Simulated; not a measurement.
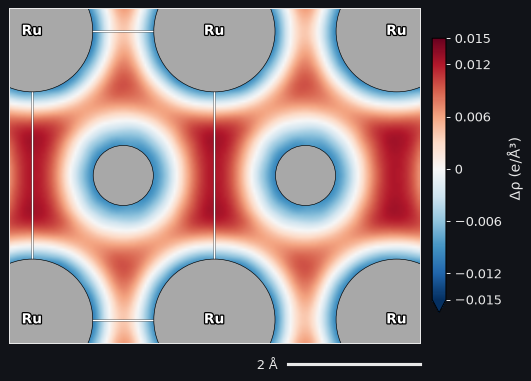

Ru. Difference of the valence pseudo-densities of two functionals at the same geometry, on the (100) plane of the calculation cell: one of BLYP and PBE less the other.

Both computed with an electronic-structure code (plane waves, PAW), on the same k-point mesh. Grey discs cover the atomic cores.

Q: Which was subtracted from which, and what does the map show?

A: It is PBE less BLYP. Against BLYP, PBE gives a change of +0.004 e/Å³ at the midpoint of Ru–Ru.

Time and hardware: of two timed runs behind this (inputs of 2 atoms), the shorter took 1.3 s of wall time and the longer 1.6 s, on 2 threads of Arm Neoverse V1. The hosts were shared with other jobs. The program was a development build.
